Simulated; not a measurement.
## Run report: SrSi$_{2}$, single-point calculation

System: SrSi$_{2}$ (I4₁/amd, 6 atoms in the cell).
Method: DFT PBEsol, scalar-relativistic, plane waves, PAW, no spin polarisation.

The structure derives from an entry of the Crystallography Open Database. Figures and captions count atoms from 1; the log counts them from 0 in places.

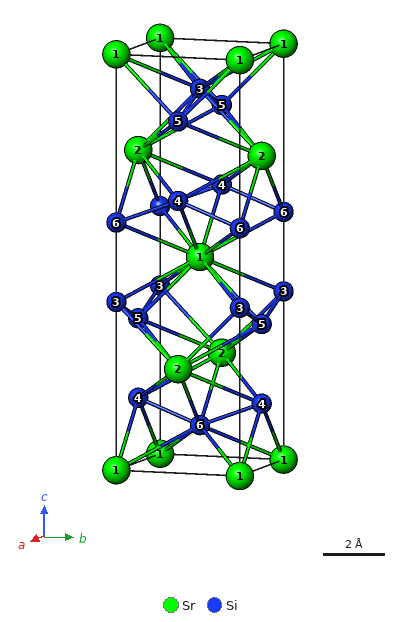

Figure 1. The structure (ball-and-stick view of the cell 2 times as large as that of the calculation, set on its symmetry axes, seen slightly off an axis; atoms are numbered from 1 in the order of the input).

### Input
```yaml
crystal:
  lattice:
    - [-2.1773322411, 2.1773322411, 6.9759547674]
    - [2.1773322411, -2.1773322411, 6.9759547674]
    - [2.1773322411, 2.1773322411, -6.9759547674]
  atoms:
    - { symbol: Sr, position: [0.0, 0.0, 0.0] }
    - { symbol: Sr, position: [0.75, 0.25, 0.5] }
    - { symbol: Si, position: [0.4044175727, 0.4044175727, 0.0] }
    - { symbol: Si, position: [0.1544175727, 0.6544175727, 0.5] }
    - { symbol: Si, position: [0.3455824273, 0.8455824273, 0.5] }
    - { symbol: Si, position: [0.5955824273, 0.5955824273, 0.0] }
basis:
  ecutwfc: 420
kpoints:
  mp_grid: { grid: [12, 12, 12] }
hamiltonian:
  xc: pbesol
scf:
  occupations: { method: gaussian, width: 0.15 }
output:
  forces: true
  stress: true
  eigenvalues: true
```

Launched with:
```bash
dft run input.yaml --threads 4 --pin off --max-ram 8192MiB --backend cpu --events-out ev --progress --plain --runs-dir out
```

### The program's output
```
basis.fft_grid_basis auto: the FFT boxes are laid along the combinations [[1, 0, 1], [0, 1, 1], [0, 0, 1]] of the cell's own vectors, 4.355, 4.355 and 7.625 Å long. The dense box has 30×30×54 points. Along the cell's own vectors, as sized, it would have 54×54×54, 3.24 times as many. Of the 16 symmetry operations that the crystal satisfies within crystal.symmetry.tolerance (time reversal apart; of a slab, those that keep its plane) the dense box along the cell's own vectors carries 16, and the one as laid loses 12 of those. basis.fft_grid_basis: typed keeps the cell's own vectors: state it where this run's energies or levels are differenced outside the engine with another run's, or held beside a run that keeps those vectors.
Engine: dft, x86_64-unknown-linux-gnu
Pseudopotentials: kind: paw
Pseudopotential: Sr, paw, valence charge 10, recommended cutoff 420 eV (normal), Sr.paw
Pseudopotential: Si, paw, valence charge 4, recommended cutoff 420 eV (normal), Si.paw
Functional definition: PBEsol
  exchange = pbesol_x
  correlation = pbesol_c
Crystal: 6 atoms, lattice volume = 132.286 Å³
Basis set: ecut = 420 eV, 2583 PW (Γ), FFT grids on a1+a3, a2+a3, a3, exchange–correlation on 60×60×108 points (8 copies of the dense FFT grid, shifted against one another)
Bands: 24, of which v1, the nominal top of the filled ones, is band 18 counted from 1 (17 counted from 0)
Symmetry: 16 space group operations
Space group: I41/amd (ITA 141), of the structure as read, at distance tolerance 5.1e-5 Å
k-points: 163 of 1728
Non-local potential: Sr, projectors of the file, l = 0: 3, l = 1: 2, l = 2: 2
Non-local potential: Si, projectors of the file, l = 0: 2, l = 1: 2, l = 2: 2
PAW form: soft (Blöchl's): semilocal exchange-correlation on the pseudo side does not see the compensation charge
PAW frozen core: Sr, regenerated for the run's functional, and the local potential with it (the file was generated under x = pbe(κ = 0.804, μ = 0.2195149727645171), c = pbe(β = 0.06672455060314922))
PAW frozen core: Si, regenerated for the run's functional, and the local potential with it (the file was generated under x = pbe(κ = 0.804, μ = 0.2195149727645171), c = pbe(β = 0.06672455060314922))
PAW one-centre angular grid: Sr, 110 points (default); XC on 64 Gauss nodes
PAW one-centre angular grid: Si, 110 points (default); XC on 64 Gauss nodes
Initial density: superposition of atomic densities (neutral atoms: chi_scale 0, normalization atom), corrected by the library's trained network
Initial wavefunctions: pseudopotential atomic-orbital guess
Functional: x = pbesol(κ = 0.804, μ = 0.12345679012345678), c = pbesol(β = 0.046)
SCF iter   1: F=—  HF=-9472.253276 eV  |F-HF|=—  |Δ(HF+E_count)|=         —  Δρ=3.03e-3  dr2=2.60e-2  ethr=1.77e-3  ⟨swp⟩=9.6  Hψ=26019  notcnv=0
preconditioner: auto → Kerker (q_TF=auto, 2.196 Å⁻¹)  [metal: Δε(μ)=0.017 eV  Ē_g=11.301 eV  σ=0.150 eV  W_gap=0.06  n_scr=24 (ndim 8)  ℏωp=18.3 eV  f_vac=0.000  D(μ)=1.63/eV (n_scr^D=2)]
SCF iter   2: F=—  HF=-9472.248666 eV  |F-HF|=—  |Δ(HF+E_count)|=   4.61e-3  Δρ=1.91e-3  dr2=1.24e-2  ethr=7.21e-5  ⟨swp⟩=2.2  Hψ=6949  notcnv=0  defer=3
SCF iter   3: F=—  HF=-9472.244873 eV  |F-HF|=—  |Δ(HF+E_count)|=   3.79e-3  Δρ=3.49e-4  dr2=1.43e-4  ethr=3.43e-5  ⟨swp⟩=2.0  Hψ=5376  notcnv=0  defer=3
SCF iter   4: F=—  HF=-9472.244868 eV  |F-HF|=—  |Δ(HF+E_count)|=   4.54e-6  Δρ=1.42e-4  dr2=3.00e-5  ethr=3.96e-7  ⟨swp⟩=2.3  Hψ=5343  notcnv=0  defer=3
SCF iter   5: F=—  HF=-9472.244867 eV  |F-HF|=—  |Δ(HF+E_count)|=   1.34e-6  Δρ=2.49e-5  dr2=1.17e-6  ethr=8.33e-8  ⟨swp⟩=2.0  Hψ=6371  notcnv=0  defer=3
SCF iter   6: F=-9472.244867 eV  HF=-9472.244867 eV  |F-HF|=5.74e-9  |Δ(HF+E_count)|=   1.12e-8  Δρ=4.87e-6  dr2=4.69e-8  ethr=2.78e-10  ⟨swp⟩=10.6  Hψ=23078  notcnv=0
SCF 1 converged in 6 iterations: F = -9472.244867 eV  dr2 = 4.69e-8
  greatest PAW one-centre occupation: 0.986 electrons in one spin orbital (limit 2), on the Sr atom at site 1 (counted from 0), in its partial waves of l = 0
```

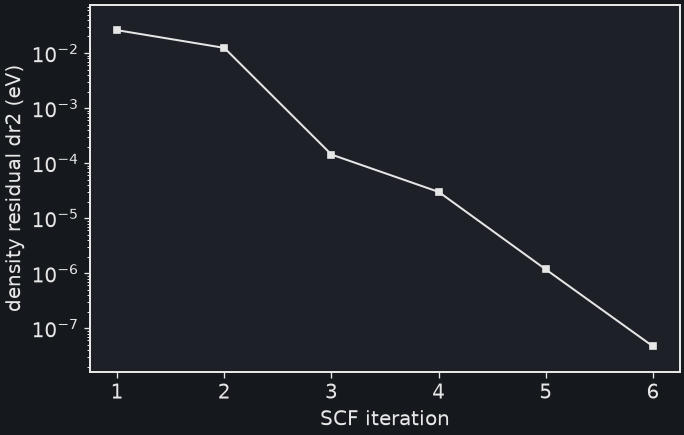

Figure 2. Convergence of the self-consistent field: density residual dr2 against the SCF iteration. The residual falls at every step.

```
SCF converged after 6 iterations
Free energy (F): -9472.244867 eV
Harris-Foulkes:  -9472.244867 eV  (|F-HF|=5.74e-9)
Internal energy: -9472.226445 eV  (E = F + TS)
E sigma→0 (E₀):  -9472.235656 eV
Entropy (-TS):   -0.018422 eV (-3.070 meV/atom)
Fermi energy:    8.458152 eV
--- Per-component energies (eV) ---
  E_band       = -124.765943
  E_kinetic    = 655.626326
  E_local      = -1327.828539  (includes V_loc(G=0)·N_el)
  E_nonlocal   = 509.609590
  E_hartree    = 321.846904
  E_xc         = -564.645858
  E_vxc        = -513.829117  (∫ρ·V_xc dr)
  E_paw        = -7283.789709  (= ΣΔE_a)
  E_vpaw       = -92.038690  (= ΣTr[D̂ρ^β])
  E_aug_tail   = 0.000023  (compensation charges beyond the density's cutoff)
  E_ewald      = -1783.440119
  E_core_change = 0.394937  (= ΣΔE_core)
  E_smearing   = -0.018422  (= −TS)
  E_closure    = -0.000000  (closes the sum)
  Σ components = -9472.244867   (vs F -9472.244867, Δ=0.00e0)
--- Forces (eV/Å), atoms counted from 1 ---
  atom   1  Sr    -0.00000000     0.00000000    -0.00000000
  atom   2  Sr     0.00000000    -0.00000000     0.00000000
  atom   3  Si    -0.00000000     0.00000000     1.97959224
  atom   4  Si     0.00000000     0.00000000     1.97959224
  atom   5  Si     0.00000000     0.00000000    -1.97959224
  atom   6  Si    -0.00000000    -0.00000000    -1.97959224
  max |Σ_I F_I| component: 4.44e-16 eV/Å
--- Stress (GPa, compression-positive) ---
        3.504165       0.000000       0.000000
        0.000000       3.504165       0.000000
        0.000000      -0.000000      -3.286990
  P = ⅓ Tr σ = 1.2404 GPa (12.404 kbar)
--- Band table (eV; the first three rows and the last of 163) ---
  k-point 0: bands = ["-26.1730", "-26.1530", "-8.5441", "-8.2904", "-8.2904", "-8.2801", "-8.2801", "-8.1997", "-2.5380", "-0.6407", "1.7456", "4.7621", "4.7621", "6.2258", "6.5169", "6.5169", "7.2670", "7.4367", "8.8252", "8.8800", "10.1719", "11.4072", "11.6651", "11.6651"]
  k-point 1: bands = ["-26.1719", "-26.1527", "-8.5324", "-8.3041", "-8.2993", "-8.2979", "-8.2892", "-8.1975", "-2.4307", "-0.6138", "1.7615", "4.3204", "4.4035", "6.2437", "6.5093", "6.8180", "7.3990", "7.7824", "8.7968", "9.0057", "10.4218", "10.4581", "11.1085", "11.4468"]
  k-point 2: bands = ["-26.1690", "-26.1519", "-8.5008", "-8.3406", "-8.3375", "-8.3221", "-8.3130", "-8.1965", "-2.1371", "-0.5215", "1.6617", "3.6157", "3.9683", "5.7146", "6.4876", "7.1835", "7.9428", "8.6279", "8.7801", "9.3729", "9.6118", "9.8536", "10.4013", "12.0174"]
  k-point 162: bands = ["-26.1630", "-26.1630", "-8.3801", "-8.3801", "-8.3226", "-8.3226", "-8.2474", "-8.2474", "-1.8134", "-1.8134", "3.8941", "3.8941", "4.7768", "4.7768", "6.5160", "6.5160", "6.6033", "6.6033", "10.3357", "10.3357", "10.4107", "10.4107", "11.7908", "11.7908"]
```

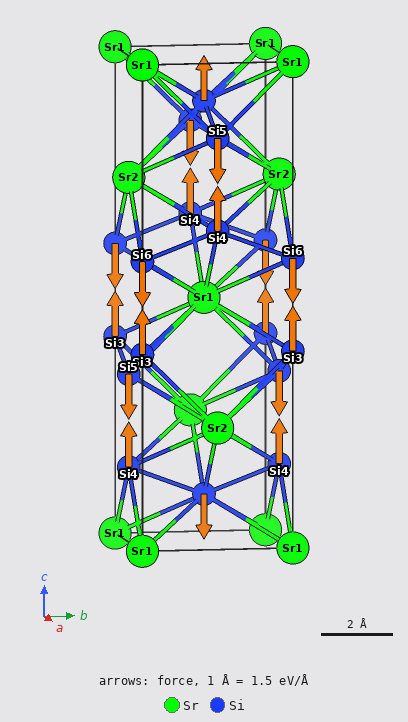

Figure 3. Forces on the atoms as orange arrows (ball-and-stick view of the cell 2 times as large as that of the calculation, set on its symmetry axes, seen slightly off an axis; atoms are numbered from 1 in the order of the input). The largest act on all 4 Si atoms (1.98 eV/Å). The geometry is not a stationary point of this energy.

### Key numbers

| quantity | value |
| --- | --- |
| outcome | converged |
| space group (tolerance 0.01 Å) | I4₁/amd (141) |
| electrons treated | 36 |
| free energy | −9472.2449 eV |
| Fermi energy | 8.458 eV |
| gap on the k-point mesh | none (metallic) |
| pressure | 1.24 GPa |
| largest force (length of the vector) | 1.980 eV/Å |
| hardware | 4 threads of AMD EPYC (Zen 5), 32 GiB of memory available, shared host |
| wall time | 2.9 s (CPU time 11 s) |
| peak memory | 0.75 GiB |
